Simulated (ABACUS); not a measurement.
# Single-point calculation at one volume of an equation of state, with input and output: ZrS (part 1 of 2)

System: ZrS (Fm-3m, 2 atoms in the cell).
Method: Kohn-Sham DFT of a periodic cell, PBE, PseudoDojo NC SR 0.4.1 PBE standard, no spin polarisation (ABACUS 3.10.1).

The structure derives from an entry of the Crystallography Open Database. It belongs to a series of runs on one base structure; here: volume scaled by 1.06.

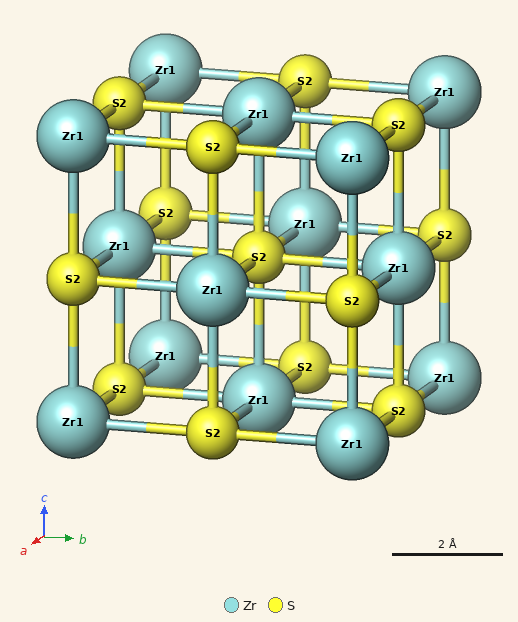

Fig. 1: The input geometry (ball-and-stick view of the cell 4 times as large as that of the calculation, set on its symmetry axes, seen slightly off an axis; atoms are numbered from 1 in the order of the input).

**Input**
```
INPUT_PARAMETERS
suffix              ZrS
calculation         scf
basis_type          lcao
pseudo_dir          ./
orbital_dir         ./
symmetry            1
dft_functional      pbe
ecutwfc             100
pseudo_rcut         10
nspin               1
nbands              13
ks_solver           genelpa
smearing_method     fd
smearing_sigma      0.00367493
scf_thr             1e-07
scf_nmax            100
mixing_type         broyden
mixing_beta         0.7
cal_force           1
cal_stress          1
out_mul             1
```

**File STRU**
```
ATOMIC_SPECIES
Zr 91.2240 Zr.upf
S 32.0600 S.upf

NUMERICAL_ORBITAL
Zr_confined-atom_8au_2s1p1d.orb
S_confined-atom_7au_1s1p.orb

LATTICE_CONSTANT
1.8897261246

LATTICE_VECTORS
0.0000000000 2.6764836589 2.6764836589
2.6764836589 0.0000000000 2.6764836589
2.6764836589 2.6764836589 0.0000000000

ATOMIC_POSITIONS
Direct

Zr
0.0
1
0.0000000000 0.0000000000 0.0000000000 1 1 1

S
0.0
1
0.5000000000 0.5000000000 0.5000000000 1 1 1
```

**File KPT**
```
K_POINTS
0
Gamma
9 9 9 0 0 0
```

Launched with:
```bash
OMP_NUM_THREADS=1 mpirun -np 4 abacus > log
```

**Output**
```
ABACUS v3.10.1

               Atomic-orbital Based Ab-initio Computation at UStc

 ------------------------------------------------------------------------------------

 READING GENERAL INFORMATION
                           global_out_dir = OUT.ZrS/
                           global_in_card = INPUT
                               pseudo_dir = ./
                              orbital_dir = ./
                                    DSIZE = 4
                                    GSIZE = 1

 READING UNITCELL INFORMATION
                                    ntype = 2
                  lattice constant (Bohr) = 1.88973
              lattice constant (Angstrom) = 1

 READING ATOM TYPE 1
                               atom label = Zr
                      L=0, number of zeta = 2
                      L=1, number of zeta = 1
                      L=2, number of zeta = 1
             number of atom for this type = 1

 READING ATOM TYPE 2
                               atom label = S
                      L=0, number of zeta = 1
                      L=1, number of zeta = 1
             number of atom for this type = 1

                        TOTAL ATOM NUMBER = 2
DIRECT COORDINATES
    atom                   x                   y                   z     mag                  vx                  vy                  vz
taud_Zr1            0.0000000000        0.0000000000        0.0000000000  0.0000        0.0000000000        0.0000000000        0.0000000000
taud_S1            0.5000000000        0.5000000000        0.5000000000  0.0000        0.0000000000        0.0000000000        0.0000000000

                          Volume (Bohr^3) = 258.774
                             Volume (A^3) = 38.3463

 Lattice vectors: (Cartesian coordinate: in unit of a_0)
                   +0            +2.67648            +2.67648
             +2.67648                  +0            +2.67648
             +2.67648            +2.67648                  +0
 Reciprocal vectors: (Cartesian coordinate: in unit of 2 pi/a_0)
            -0.186812           +0.186812           +0.186812
            +0.186812           -0.186812           +0.186812
            +0.186812           +0.186812           -0.186812
 The esolver type has been set to : ksdft_lcao

                PAO radial cut off (Bohr) = 10

 Read in pseudopotential file is Zr.upf
                     pseudopotential type = NC
          exchange-correlation functional = PBE
                 nonlocal core correction = 1
                        valence electrons = 12
                                     lmax = 2
                           number of zeta = 4
                     number of projectors = 6
                           L of projector = 0
                           L of projector = 0
                           L of projector = 1
                           L of projector = 1
                           L of projector = 2
                           L of projector = 2
                PAO radial cut off (Bohr) = 10

 Read in pseudopotential file is S.upf
                     pseudopotential type = NC
          exchange-correlation functional = PBE
                 nonlocal core correction = 1
                        valence electrons = 6
                                     lmax = 2
                           number of zeta = 2
                     number of projectors = 6
                           L of projector = 0
                           L of projector = 0
                           L of projector = 1
                           L of projector = 1
                           L of projector = 2
                           L of projector = 2
     initial pseudo atomic orbital number = 14

 SETUP THE ELECTRONS NUMBER
            electron number of element Zr = 12
      total electron number of element Zr = 12
             electron number of element S = 6
       total electron number of element S = 6
            AUTOSET number of electrons:  = 18
                           occupied bands = 9
                                   NLOCAL = 14
                                   NBANDS = 13
                                   NBANDS = 13
                                   NLOCAL = 14

%%%%%%%%%%%%%%%%%%%%%%%%%%%%%%%%%%%%%%%%%%%%%%%%%%%%%%%%%%%%%%%%%%%%%%%%%%%%%%%%%%%%%%%%%%%%%%%%%%%%%%%%%%
 Warning: the number of valence electrons in pseudopotential > 4 for Zr: [Kr] 4d2 5s2
 Pseudopotentials with additional electrons can yield (more) accurate outcomes, but may be less efficient.
 If you're confident that your chosen pseudopotential is appropriate, you can safely ignore this warning.
%%%%%%%%%%%%%%%%%%%%%%%%%%%%%%%%%%%%%%%%%%%%%%%%%%%%%%%%%%%%%%%%%%%%%%%%%%%%%%%%%%%%%%%%%%%%%%%%%%%%%%%%%%

 SETUP THE PLANE WAVE BASIS
 energy cutoff for charge/potential (unit:Ry) = 400
            fft grid for charge/potential = [ 45, 45, 45 ]
                        fft grid division = [ 3, 3, 3 ]
        big fft grid for charge/potential = [ 15, 15, 15 ]
                                     nbxx = 900
                                     nrxx = 24300

 SETUP PLANE WAVES FOR CHARGE/POTENTIAL
                    number of plane waves = 35053
                         number of sticks = 1417

 PARALLEL PW FOR CHARGE/POTENTIAL
     PROC   COLUMNS(POT)             PW
        1            354           8763
        2            355           8764
        3            354           8764
        4            354           8762
 --------------- sum -------------------
        4           1417          35053
                            number of |g| = 344
                                  max |g| = 36.1552
                                  min |g| = 0.104696

----------- Double Check Mixing Parameters Begin ------------
mixing_type: broyden
mixing_beta: 0.7
mixing_gg0: 1
mixing_gg0_min: 0.1
mixing_ndim: 8
----------- Double Check Mixing Parameters End ------------

 LATTICE VECTORS: (CARTESIAN COORDINATE: IN UNIT OF A0)
                   +0            +2.67648            +2.67648
             +2.67648                  +0            +2.67648
             +2.67648            +2.67648                  +0
                       right hand lattice = 1
                                   NORM_A = 3.78512
                                   NORM_B = 3.78512
                                   NORM_C = 3.78512
                           ALPHA (DEGREE) = 60
                           BETA  (DEGREE) = 60
                           GAMMA (DEGREE) = 60

 The lattice vectors have been changed (STRU_SIMPLE.cif)

(for optimal symmetric configuration:)
                             BRAVAIS TYPE = 3
                     BRAVAIS LATTICE NAME = 03. Cubic F (face-centered)
                                    ibrav = 3
                                    IBRAV = 3
                                  BRAVAIS = FACE CENTERED CUBIC
                       LATTICE CONSTANT A = 5.35297
Original cell was already a primitive cell.
                        ROTATION MATRICES = 48
              PURE POINT GROUP OPERATIONS = 48
                   SPACE GROUP OPERATIONS = 48
                              POINT GROUP = O_h
               POINT GROUP IN SPACE GROUP = O_h

 SETUP K-POINTS
                                    nspin = 1
                   Input type of k points = Monkhorst-Pack(Gamma)
                                   nkstot = 729
                       right hand lattice = 1
(for reciprocal lattice: )
                             BRAVAIS TYPE = 2
                     BRAVAIS LATTICE NAME = 02. Cubic I (body-centered)
                                    ibrav = 2
                       right hand lattice = 1
(for k-lattice: )
                             BRAVAIS TYPE = 2
                     BRAVAIS LATTICE NAME = 02. Cubic I (body-centered)
                                    ibrav = 2
                       right hand lattice = 1
                        ROTATION MATRICES = 48
                               nkstot_ibz = 35
K-POINTS REDUCTION ACCORDING TO SYMMETRY
     IBZ    DIRECT_X    DIRECT_Y    DIRECT_Z  WEIGHT  ibz2bz
       1  0.00000000  0.00000000  0.00000000  0.0014       0
       2  0.11111111  0.11111111  0.11111111  0.0110       1
       3  0.22222222  0.22222222  0.22222222  0.0110       2
       4  0.33333333  0.33333333  0.33333333  0.0110       3
       5  0.44444444  0.44444444  0.44444444  0.0110       4
       6  0.11111111  0.11111111  0.00000000  0.0082      10
       7  0.22222222  0.22222222  0.11111111  0.0329      11
       8  0.33333333  0.33333333  0.22222222  0.0329      12
       9  0.44444444  0.44444444  0.33333333  0.0329      13
      10 -0.44444444  0.44444444  0.44444444  0.0329      14
      11  0.44444444  0.33333333  0.33333333  0.0329      15
      12  0.22222222  0.22222222  0.33333333  0.0329      16
      13  0.22222222  0.11111111  0.11111111  0.0165      17
      14  0.22222222  0.22222222  0.00000000  0.0082      20
      15  0.33333333  0.11111111  0.33333333  0.0329      21
      16  0.44444444  0.44444444  0.22222222  0.0329      22
      17 -0.33333333  0.44444444  0.44444444  0.0329      23
      18 -0.44444444  0.33333333  0.33333333  0.0329      24
      19  0.44444444  0.22222222  0.22222222  0.0165      25
      20  0.33333333  0.33333333  0.00000000  0.0082      30
      21  0.44444444  0.44444444  0.11111111  0.0329      31
      22 -0.22222222  0.44444444  0.44444444  0.0329      32
      23 -0.33333333  0.33333333  0.33333333  0.0165      33
      24  0.44444444  0.44444444  0.00000000  0.0082      40
      25 -0.11111111  0.44444444  0.44444444  0.0165      41
      26  0.33333333  0.11111111  0.22222222  0.0329     102
      27  0.44444444  0.33333333  0.22222222  0.0658     103
      28 -0.44444444  0.44444444  0.33333333  0.0658     104
      29  0.44444444  0.33333333  0.11111111  0.0329     112
      30 -0.44444444  0.44444444  0.22222222  0.0658     113
[... 5 further k points ...]

                               nkstot now = 35
[... K-POINTS DIRECT COORDINATES: 35 rows ...]

           k-point number in this process = 35
       minimum distributed K point number = 35
[... stars of the k points ...]

[... K-POINTS CARTESIAN COORDINATES: 35 rows ...]

[... K-POINTS DIRECT COORDINATES: 35 rows ...]

 SETUP PLANE WAVES FOR WAVE FUNCTIONS
     energy cutoff for wavefunc (unit:Ry) = 100
              fft grid for wave functions = [ 45, 45, 45 ]
                    number of plane waves = 5769
                         number of sticks = 421

 PARALLEL PW FOR WAVE FUNCTIONS
     PROC   COLUMNS(POT)             PW
        1            105           1442
        2            106           1445
        3            105           1441
        4            105           1441
 --------------- sum -------------------
        4            421           5769

 SET NONLOCAL PSEUDOPOTENTIAL PROJECTORS
 SET NONLOCAL PSEUDOPOTENTIAL PROJECTORS
 max number of nonlocal projetors among all species is 6

 -------------------------------------------
 SELF-CONSISTENT
 -------------------------------------------

 SETUP SEARCHING RADIUS FOR PROGRAM TO SEARCH ADJACENT ATOMS
                  longest orb rcut (Bohr) = 8
   longest nonlocal projector rcut (Bohr) = 1.66
                     search radius (Bohr) = 19.3
              searching radius is (Bohr)) = 19.3
         searching radius unit is (Bohr)) = 1.89
                         PeriodicBoundary = 1
                        Radius(unit:lat0) = 10.2
                                   glayer = [ 5, 5, 5 ]
                             glayer_minus = [ 4, 4, 4 ]

Find the coordinate range of the input atom(unit:lat0).
                                  min_tau = [ -21.4, -21.4, -21.4 ]
                                  max_tau = [ 24.1, 24.1, 24.1 ]
                                BoxNumber = [ 9, 9, 9 ]
```
